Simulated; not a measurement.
# Single-point calculation, with input and output: Ni3Pt

The run: single-point calculation of Ni3Pt (Pm-3m, 4 atoms in the cell). Method and program: DFT, LDA, PAW with the program's default frozen-core files, scalar-relativistic, spin-polarised.

The structure derives from a Materials Project entry. It belongs to a series of runs on one base structure; here: free moments from the typed start, PAW files. Figures and captions count atoms from 1; the log counts them from 0 in places.

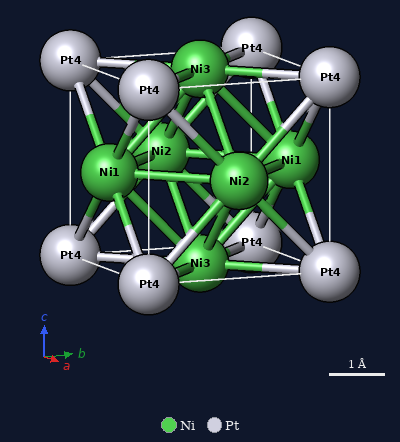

The structure (ball-and-stick view of the cell of the calculation, seen slightly off an axis; atoms are numbered from 1 in the order of the input). An atom can appear more than once, as a periodic image. Near neighbours in the periodic cell (some may lie outside the picture): Ni has 8 Ni at 2.56 Å and 4 Pt at 2.56 Å; Pt has 12 Ni at 2.56 Å.

Input file
```yaml
crystal:
  lattice:
    - [3.62456679, 0.0, 0.0]
    - [0.0, 3.62456679, 0.0]
    - [0.0, 0.0, 3.62456679]
  atoms:
    - { symbol: Ni, position: [0.5, 0.0, 0.5], spin: 1.5 }
    - { symbol: Ni, position: [0.0, 0.5, 0.5], spin: 1.5 }
    - { symbol: Ni, position: [0.5, 0.5, 0.0], spin: 1.5 }
    - { symbol: Pt, position: [0.0, 0.0, 0.0], spin: 0.6 }
magnetization:
  spin_polarized: true
kpoints:
  mp_grid: { grid: [9, 9, 9] }
scf:
  occupations: { method: fermi_dirac, width: 0.05 }
  lower_state_search: "off"
hamiltonian:
  xc: lda
  pseudopotentials: { kind: paw }
output:
  forces: true
  stress: true
  eigenvalues: true
  populations: true
  write_density: true
  write_potential: true
  elf: true
  volumetric_format: npy
```

Command:
```bash
dft run input.yaml --threads 2 --pin off --max-ram 6144MiB --backend cpu --events-out ev --progress --plain --runs-dir out
```

The program's output
```
Engine: dft, aarch64-unknown-linux-gnu
Pseudopotentials: kind: paw
Pseudopotential: Ni, paw, valence charge 18, recommended cutoff 420 eV (normal), Ni.paw
Pseudopotential: Pt, paw, valence charge 18, recommended cutoff 420 eV (normal), Pt.paw
Functional definition: SPW92
  exchange = slater_x
  correlation = pw_c
Crystal: 4 atoms, lattice volume = 47.618 Å³
Basis set: ecut = 420 eV, 925 PW (Γ)
Bands: 47, of which v1, the nominal top of the filled ones, is band 36 counted from 1 (35 counted from 0)
Symmetry: 48 space group operations
Space group: Pm-3m (ITA 221), of the structure as read, at distance tolerance 3.6e-5 Å
Magnetic group: BNS 221.92 (UNI 1594), of the structure as read, at distance tolerance 3.6e-5 Å
k-points: 35 of 729
Non-local potential: Ni, projectors of the file, l = 0: 3, l = 1: 2, l = 2: 3, l = 3: 1
Non-local potential: Pt, projectors of the file, l = 0: 3, l = 1: 2, l = 2: 2, l = 3: 1
PAW form: soft (Blöchl's): semilocal exchange-correlation on the pseudo side does not see the compensation charge
PAW frozen core: Ni, regenerated for the run's functional, and the local potential with it (the file was generated under x = pbe(κ = 0.804, μ = 0.2195149727645171), c = pbe(β = 0.06672455060314922))
PAW frozen core: Pt, regenerated for the run's functional, and the local potential with it (the file was generated under x = pbe(κ = 0.804, μ = 0.2195149727645171), c = pbe(β = 0.06672455060314922))
PAW one-centre angular grid: Ni, 590 points (default); XC on 64 Gauss nodes
PAW one-centre angular grid: Pt, 590 points (default); XC on 64 Gauss nodes
Initial density: superposition of atomic densities (chi_scale 0.1, normalization cell)
Starting moments: Σ|m| = 5.1 μB on 4 of 4 sites
Initial wavefunctions: pseudopotential atomic-orbital guess
Functional: x = slater, c = lda
SCF iter   1: F=—  HF=-29569.257117 eV  |F-HF|=—  |Δ(HF+E_count)|=         —  Δρ=2.20e-1 (↑1.01e-1 ↓2.20e-1)  dr2=4.67e1  dr2_m=5.42e0  M=1.817 μB ∫|m|=1.886 μB  β_m=0.30  ethr=3.10e-3  ⟨swp⟩=5.7  Hψ=11009  notcnv=0  defer=13
preconditioner: auto → Kerker (q_TF=auto, 2.923 Å⁻¹)  [metal: Δε(μ)=0.009 eV  Ē_g=11.095 eV  σ=0.050 eV  W_gap=0.04  n_scr=18 (ndim 8)  ℏωp=34.0 eV  f_vac=0.000  D(μ)=5.51/eV (n_scr^D=80)]
spin=Collinear: Kerker preconditioning applied to the charge; magnetization (m = ρ↑ − ρ↓) channel mixes plain (no charge-response kernel on spin).
SCF iter   2: F=—  HF=-29565.929885 eV  |F-HF|=—  |Δ(HF+E_count)|=    3.33e0  Δρ=7.56e-2 (↑7.56e-2 ↓4.26e-2)  dr2=2.85e0  dr2_m=2.56e-1  M=2.904 μB ∫|m|=3.041 μB  β_m=0.30  ethr=3.10e-3  ⟨swp⟩=3.2  Hψ=6717  notcnv=0  defer=241
SCF iter   3: F=—  HF=-29565.325499 eV  |F-HF|=—  |Δ(HF+E_count)|=   6.04e-1  Δρ=4.51e-2 (↑3.43e-2 ↓4.51e-2)  dr2=9.47e-1  dr2_m=5.69e-1  M=2.440 μB ∫|m|=2.616 μB  β_m=0.30  ethr=3.10e-3  ⟨swp⟩=2.4  Hψ=5403  notcnv=0  defer=229
SCF iter   4: F=—  HF=-29565.244721 eV  |F-HF|=—  |Δ(HF+E_count)|=   8.08e-2  Δρ=2.69e-2 (↑2.11e-2 ↓2.69e-2)  dr2=7.82e-2  dr2_m=2.33e-1  M=2.444 μB ∫|m|=2.635 μB  β_m=0.30  ethr=1.32e-3  ⟨swp⟩=2.0  Hψ=3584  notcnv=0  defer=229
SCF iter   5: F=—  HF=-29565.293716 eV  |F-HF|=—  |Δ(HF+E_count)|=   4.90e-2  Δρ=2.02e-2 (↑2.02e-2 ↓1.18e-2)  dr2=2.15e-1  dr2_m=7.71e-2  M=2.472 μB ∫|m|=2.676 μB  β_m=0.30  ethr=1.09e-4  ⟨swp⟩=2.0  Hψ=5988  notcnv=0  defer=231
SCF iter   6: F=—  HF=-29565.278748 eV  |F-HF|=—  |Δ(HF+E_count)|=   1.50e-2  Δρ=1.39e-2 (↑1.39e-2 ↓1.21e-2)  dr2=2.77e-3  dr2_m=7.34e-2  M=2.406 μB ∫|m|=2.606 μB  β_m=0.30  ethr=1.09e-4  ⟨swp⟩=2.0  Hψ=4601  notcnv=0  defer=241
SCF iter   7: F=—  HF=-29565.285878 eV  |F-HF|=—  |Δ(HF+E_count)|=   7.13e-3  Δρ=1.14e-2 (↑1.06e-2 ↓1.14e-2)  dr2=2.06e-3  dr2_m=5.25e-2  M=2.369 μB ∫|m|=2.567 μB  β_m=0.30  ethr=3.85e-6  ⟨swp⟩=2.0  Hψ=4954  notcnv=0  defer=241
Mixer restart at iter 7: flushing history
spin-set hold released at iteration 7 (site moments contracting): the magnetisation degrees of freedom join the quasi-Newton model from the next iteration; the mixer history was flushed
SCF iter   8: F=—  HF=-29565.289776 eV  |F-HF|=—  |Δ(HF+E_count)|=   3.90e-3  Δρ=8.71e-3 (↑8.71e-3 ↓8.39e-3)  dr2=6.56e-4  dr2_m=3.18e-2  M=2.351 μB ∫|m|=2.548 μB  β_m=0.65  ethr=2.86e-6  ⟨swp⟩=1.6  Hψ=3523  notcnv=0  defer=241
SCF iter   9: F=—  HF=-29565.298324 eV  |F-HF|=—  |Δ(HF+E_count)|=   8.55e-3  Δρ=6.66e-3 (↑1.82e-3 ↓6.66e-3)  dr2=2.45e-2  dr2_m=3.00e-3  M=2.250 μB ∫|m|=2.436 μB  β_m=0.48  ethr=9.12e-7  ⟨swp⟩=2.3  Hψ=5979  notcnv=0  defer=241
SCF iter  10: F=—  HF=-29565.295440 eV  |F-HF|=—  |Δ(HF+E_count)|=   2.88e-3  Δρ=6.86e-4 (↑6.86e-4 ↓6.06e-4)  dr2=7.83e-5  dr2_m=1.59e-4  M=2.263 μB ∫|m|=2.448 μB  β_m=0.74  ethr=9.12e-7  ⟨swp⟩=2.2  Hψ=6395  notcnv=0  defer=241
SCF iter  11: F=—  HF=-29565.295549 eV  |F-HF|=—  |Δ(HF+E_count)|=   1.09e-4  Δρ=3.37e-4 (↑2.03e-4 ↓3.37e-4)  dr2=3.40e-5  dr2_m=2.69e-5  M=2.262 μB ∫|m|=2.442 μB  β_m=0.87  ethr=1.09e-7  ⟨swp⟩=2.1  Hψ=4960  notcnv=0  defer=241
SCF iter  12: F=—  HF=-29565.295564 eV  |F-HF|=—  |Δ(HF+E_count)|=   1.52e-5  Δρ=9.67e-5 (↑9.67e-5 ↓7.52e-5)  dr2=7.54e-6  dr2_m=3.10e-7  M=2.262 μB ∫|m|=2.438 μB  β_m=0.93  ethr=4.73e-8  ⟨swp⟩=2.1  Hψ=4193  notcnv=0  defer=241
SCF iter  13: F=—  HF=-29565.295563 eV  |F-HF|=—  |Δ(HF+E_count)|=   9.66e-7  Δρ=2.46e-5 (↑1.11e-5 ↓2.46e-5)  dr2=2.55e-7  dr2_m=5.56e-8  M=2.261 μB ∫|m|=2.437 μB  β_m=0.89  ethr=1.05e-8  ⟨swp⟩=2.3  Hψ=4394  notcnv=0  defer=241
SCF iter  14: F=-29565.295563 eV  HF=-29565.295563 eV  |F-HF|=6.72e-8  |Δ(HF+E_count)|=   7.43e-8  Δρ=8.22e-6 (↑5.72e-6 ↓8.22e-6)  dr2=9.54e-8  dr2_m=1.89e-9  M=2.261 μB ∫|m|=2.437 μB  ethr=1.39e-10  ⟨swp⟩=13.1  Hψ=22819  notcnv=0
SCF 1 converged in 14 iterations: F = -29565.295563 eV  dr2 = 9.54e-8
  greatest PAW one-centre occupation: 1.002 electrons in one spin orbital (limit 2), on the Ni atom at site 1 (counted from 0), in its partial waves of l = 1
```

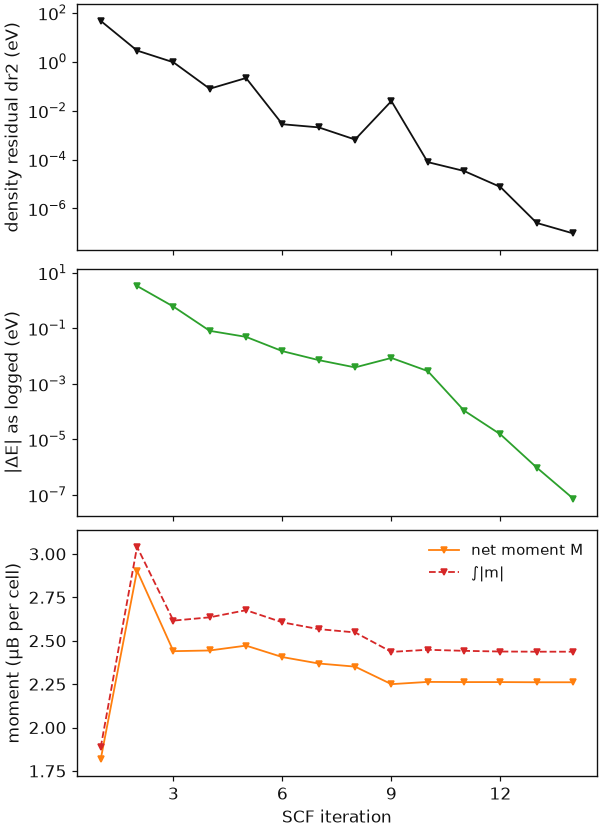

Convergence of the self-consistent field: density residual dr2, size of the energy change and magnetic moment against the SCF iteration. The residual falls unevenly and jumps up by a factor of two or more 2 times on the way down. The net moment goes from 1.8 to 2.3 μB per cell, with excursions between 1.8 and 2.9 on the way.

```
SCF converged after 14 iterations
Magnetization: 2.2610 μB (37.1305 up, 34.8695 down)
Absolute magnetization: 2.4387 μB (∫|ρ↑−ρ↓|, with the PAW one-centre terms)
Spin contamination: 0.0165 ħ² per cell (⟨S²⟩ above its minimum at these occupations)
Per-site moments (μB) at R_I (Å): [(0.6703204403368063, 1.0572192493799297), (0.6703204403368069, 1.0572192493799297), (0.6703204403368075, 1.0572192493799297), (0.3222319778591153, 1.0572192493799297)]
Free energy (F): -29565.295563 eV
Harris-Foulkes:  -29565.295563 eV  (|F-HF|=6.72e-8)
Internal energy: -29565.240434 eV  (E = F + TS)
E sigma→0 (E₀):  -29565.267999 eV
Entropy (-TS):   -0.055129 eV (-13.782 meV/atom)
Fermi energy:    19.445800 eV
--- Per-component energies (eV) ---
  E_band       = -970.408175
  E_kinetic    = 1487.399322
  E_local      = -11909.978234  (includes V_loc(G=0)·N_el)
  E_nonlocal   = 2124.922305
  E_hartree    = 4916.712436
  E_xc         = -514.458234
  E_vxc        = -631.620680  (∫ρ·V_xc dr)
  E_paw        = -13868.481732  (= ΣΔE_a)
  E_vpaw       = -1874.534555  (= ΣTr[D̂ρ^β])
  E_aug_tail   = 0.001593  (compensation charges beyond the density's cutoff)
  E_ewald      = -11803.124121
  E_core_change = 1.766231  (= ΣΔE_core)
  E_smearing   = -0.055129  (= −TS)
  E_closure    = 0.000000  (closes the sum)
  Σ components = -29565.295563   (vs F -29565.295563, Δ=0.00e0)
--- Forces (eV/Å), atoms counted from 1 ---
  atom   1  Ni     0.00000000    -0.00000000     0.00000000
  atom   2  Ni     0.00000000    -0.00000000    -0.00000000
  atom   3  Ni     0.00000000     0.00000000     0.00000000
  atom   4  Pt    -0.00000000    -0.00000000     0.00000000
  max |Σ_I F_I| component: 1.69e-28 eV/Å
--- Stress (GPa, compression-positive) ---
      -11.687308       0.000000      -0.000000
        0.000000     -11.687308       0.000000
        0.000000       0.000000     -11.687308
  P = ⅓ Tr σ = -11.6873 GPa (-116.873 kbar)
--- Band table (eV; the first three rows and the last of 70) ---
  k-point 0 ↑: bands = ["-83.2847", "-83.2613", "-83.2613", "-79.2984", "-44.1412", "-44.1412", "-44.1412", "-44.0921", "-44.0921", "-44.0921", "-44.0160", "-44.0160", "-44.0160", "-33.4237", "-33.4237", "-33.4237", "9.8924", "13.4165", "13.4165", "14.3627", "14.3627", "14.3627", "15.0094", "16.9176", "16.9176", "16.9176", "18.1523", "18.1523", "18.7868", "18.9138", "18.9138", "18.9138", "19.1920", "19.1920", "19.5833", "19.5833", "19.5833", "21.6001", "21.6001", "21.6001", "27.6801", "29.6917", "29.6917", "31.8541", "31.8541", "31.8541", "34.3347"]
  k-point 1 ↑: bands = ["-83.2840", "-83.2619", "-83.2613", "-79.2984", "-44.1393", "-44.1393", "-44.1383", "-44.0926", "-44.0926", "-44.0922", "-44.0189", "-44.0173", "-44.0173", "-33.4252", "-33.4238", "-33.4238", "10.0570", "13.4941", "13.5070", "14.4102", "14.4252", "14.4252", "15.0595", "16.8564", "16.9629", "16.9629", "18.0933", "18.1740", "18.6579", "18.6579", "18.7335", "18.9139", "19.0879", "19.1289", "19.2286", "19.2286", "19.5796", "20.8673", "22.2370", "22.2370", "28.0354", "29.5202", "30.3029", "31.7899", "31.8291", "31.8291", "33.5986"]
  k-point 2 ↑: bands = ["-83.2822", "-83.2636", "-83.2612", "-79.2984", "-44.1343", "-44.1343", "-44.1305", "-44.0942", "-44.0942", "-44.0925", "-44.0271", "-44.0206", "-44.0206", "-33.4290", "-33.4242", "-33.4242", "10.5346", "13.7048", "13.7192", "14.5422", "14.6089", "14.6089", "15.2037", "16.6894", "17.0947", "17.0947", "17.9247", "17.9351", "17.9351", "18.2346", "18.5581", "18.7835", "18.8191", "18.8191", "18.9142", "18.9869", "19.4267", "19.5708", "23.4826", "23.4826", "28.3809", "29.1148", "31.1715", "31.1715", "31.6024", "31.6718", "32.7703"]
  k-point 34 ↓: bands = ["-82.4645", "-82.4637", "-82.4637", "-79.1139", "-43.3725", "-43.3721", "-43.3721", "-43.3612", "-43.2769", "-43.2769", "-43.2765", "-43.2229", "-43.2229", "-33.2156", "-33.2152", "-33.2152", "13.6567", "13.7152", "13.7152", "14.6360", "16.4217", "16.4217", "17.3919", "17.4941", "17.4941", "17.6622", "17.6622", "17.7304", "18.4766", "18.5932", "18.5932", "18.6699", "19.4709", "19.5357", "19.5357", "19.7567", "19.7567", "20.2475", "20.2475", "20.3149", "24.6855", "26.3114", "26.3114", "26.7321", "38.3365", "38.3365", "38.6669"]
--- Löwdin populations: 4 sites ---
  site symbol       q [e]    m [muB]
     0     Ni     17.7108     0.6554
     1     Ni     17.7108     0.6554
     2     Ni     17.7108     0.6554
     3     Pt     18.0698     0.3709
  spilling = 0.011083 (of n_electrons = 72.000000)
```

File populations.tsv
```
# site	symbol	l	j	q_up	q_dn
# orbitals = lowdin
# n_electrons = 72.000000
# spilling = 0.011083
0	Ni	0_3S	-	0.998221	0.998278
0	Ni	0_4S	-	0.446126	0.451807
0	Ni	1_3P	-	2.999307	2.999208
0	Ni	2_3D	-	4.739421	4.078394
1	Ni	0_3S	-	0.998221	0.998278
1	Ni	0_4S	-	0.446126	0.451807
1	Ni	1_3P	-	2.999307	2.999208
1	Ni	2_3D	-	4.739421	4.078394
2	Ni	0_3S	-	0.998221	0.998278
2	Ni	0_4S	-	0.446126	0.451807
2	Ni	1_3P	-	2.999307	2.999208
2	Ni	2_3D	-	4.739421	4.078394
3	Pt	0_5S	-	0.990719	0.990696
3	Pt	0_6S	-	0.550962	0.553851
3	Pt	1_5P	-	2.997384	2.997304
3	Pt	2_5D	-	4.681259	4.307603
```

File rho_z.tsv
```
# z_ang	rho[e/angstrom^3]	rho_spin[e/angstrom^3]
# format = dft-planar-average/11
# lattice	3.624566790	0.000000000	0.000000000
# lattice	0.000000000	3.624566790	0.000000000
# lattice	0.000000000	0.000000000	3.624566790
# sites	4
# site	28	1.812283395	0.000000000	1.812283395
# site	28	0.000000000	1.812283395	1.812283395
# site	28	1.812283395	1.812283395	0.000000000
# site	78	0.000000000	0.000000000	0.000000000
0.000000	3.074040e0	9.460720e-2
0.144983	2.735756e0	8.406874e-2
0.289965	2.000972e0	5.951862e-2
0.434948	1.308980e0	3.512417e-2
0.579931	8.303623e-1	1.783210e-2
0.724913	5.487491e-1	7.004110e-3
0.869896	4.178664e-1	1.484847e-3
1.014879	3.991154e-1	1.162577e-3
1.159861	5.063832e-1	7.089216e-3
1.304844	8.328701e-1	2.354745e-2
1.449827	1.536408e0	5.796196e-2
1.594809	2.638019e0	1.072847e-1
1.739792	3.608038e0	1.441733e-1
1.884775	3.608038e0	1.441733e-1
2.029757	2.638019e0	1.072847e-1
2.174740	1.536408e0	5.796196e-2
2.319723	8.328701e-1	2.354745e-2
2.464705	5.063832e-1	7.089216e-3
2.609688	3.991154e-1	1.162577e-3
2.754671	4.178664e-1	1.484847e-3
2.899653	5.487491e-1	7.004110e-3
3.044636	8.303623e-1	1.783210e-2
3.189619	1.308980e0	3.512417e-2
3.334601	2.000972e0	5.951862e-2
3.479584	2.735756e0	8.406874e-2
```

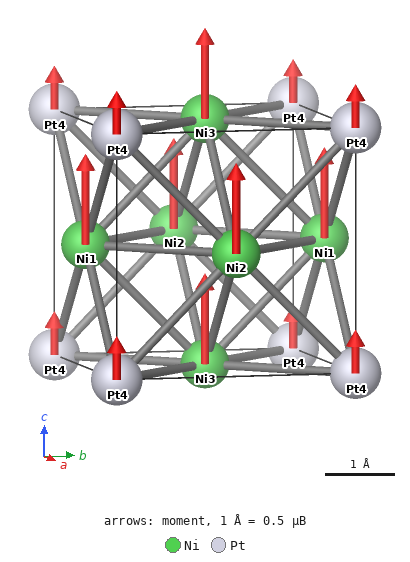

Magnetic moments of the sites as red arrows (ball-and-stick view of the cell of the calculation, seen slightly off an axis; atoms are numbered from 1 in the order of the input); small moments hardly show. The run is collinear, so the axis drawn is arbitrary. Site moments: all 3 Ni atoms (0.67 μB); Pt4 (0.32 μB). They are counted near the atoms and needn't add up to the moment of the cell.

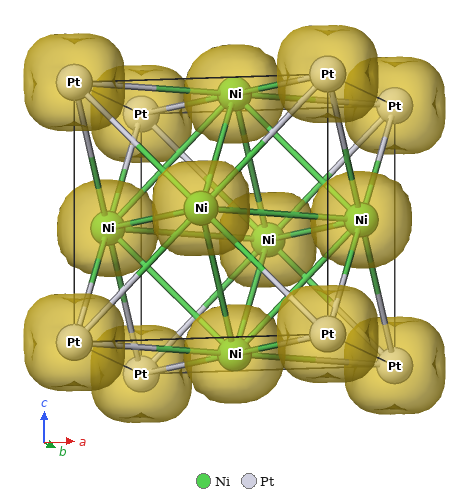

Isosurfaces of the spin density at +0.08 (yellow) and −0.08 e/Å³ (cyan), seen at an oblique angle. Sticks mark near contacts. The outline is the cell set on symmetry axes. The cell of the calculation (4 atoms) carries 2.3 μB net. Only one sign reaches the isovalue. In a PAW calculation such maps are meaningful between the atoms, not at the nuclei.

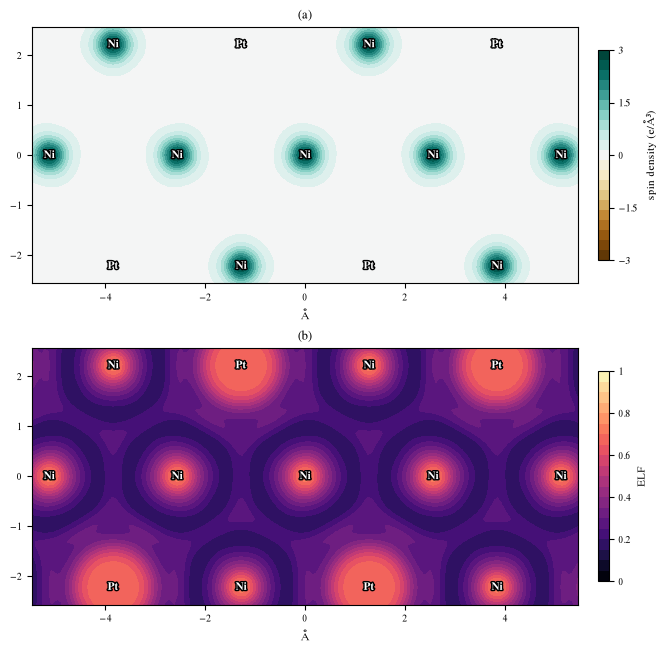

(a) spin density; (b) electron localisation function on the (111) plane of the conventional cell. Ni–Ni (2.56 Å): the ELF is about 0.25 at the midpoint; no localised pair between them. Ni–Pt (2.56 Å): the ELF is about 0.30 at the midpoint (no localised pair between them). The strong features right at Ni and Pt lie inside the PAW spheres (semicore, d or f shells) and say nothing about bonding. The cell of the calculation (4 atoms) carries 2.3 μB net.

Summary

| quantity | value |
| --- | --- |
| outcome | converged |
| space group (tolerance 0.01 Å) | Pm-3m (221) |
| electrons treated | 72 |
| free energy | −29565.2956 eV |
| Fermi energy | 19.446 eV |
| net moment of the cell | 2.26 μB |
| integrated absolute moment | 2.44 μB |
| pressure | −11.69 GPa |
| largest force (length of the vector) | under 0.001 eV/Å |
| hardware | 2 threads of Arm Neoverse V1, 24 GiB of memory available, shared host |
| wall time | 9.1 s (CPU time 18 s) |
| peak memory | 0.4 GiB |

Spin–orbit coupling is left out, which matters for Pt. The cell is under a tension of 11.7 GPa at this level, so it is not at its volume of zero pressure.
